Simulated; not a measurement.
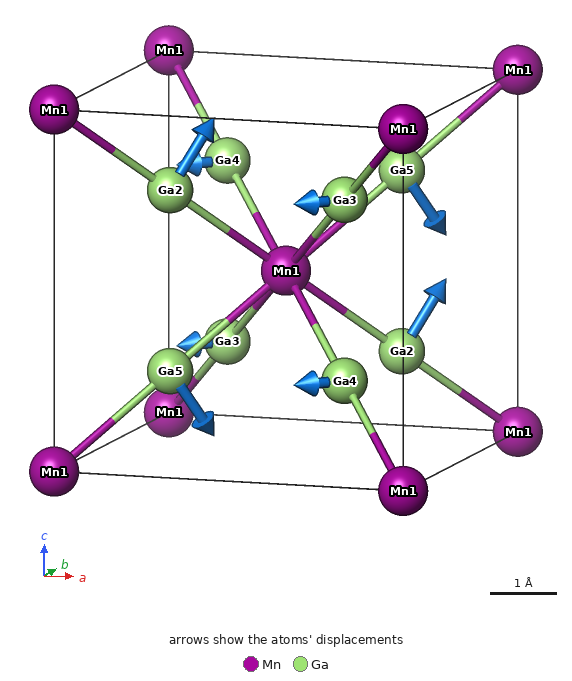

Lattice vibrations of a crystal of MnGa₄, space group Im-3m (No. 229), at the zone centre. The optical levels lie at 52 (×2), 149 (×3), 176 (×3), 192, 326 (×3) cm⁻¹. One mode is drawn. Displacements are drawn as blue arrows; their common scale and sign are arbitrary. The picture is a ball-and-stick view of the conventional cell (2 times the calculation's cell), seen slightly off an axis. Lengths and directions refer to the drawn axes.

The calculation used an electronic-structure code, DFT PBE, scalar-relativistic, plane waves, PAW. Set-up: plane-wave cutoff 420 eV; k-point mesh 10 × 10 × 10; occupations gaussian; smearing width 0.2 eV; collinear spin.

The frequencies depend somewhat on the k-mesh and the smearing.

Which of these frequencies is the drawn mode's?

Answer. The level at 149 cm⁻¹. This is the T₂u mode (triply degenerate; one member of the set is drawn), optical level 2 of 5, counted from below, silent by symmetry (neither infrared- nor Raman-active). The Mn atoms stay at rest; atoms of one kind move against one another, with no net shift of their sublattice.

The PBE phonon run behind this needed 2.6 min of wall time on 2 threads of AMD EPYC 9R45 (Zen 5), with a peak memory of 4.5 GiB. Command: `dft run input.yaml --threads 2 --pin off --max-ram 7168MiB --backend cpu --events-out ev --progress --plain --runs-dir out`. The host was shared, and the program was a development build.
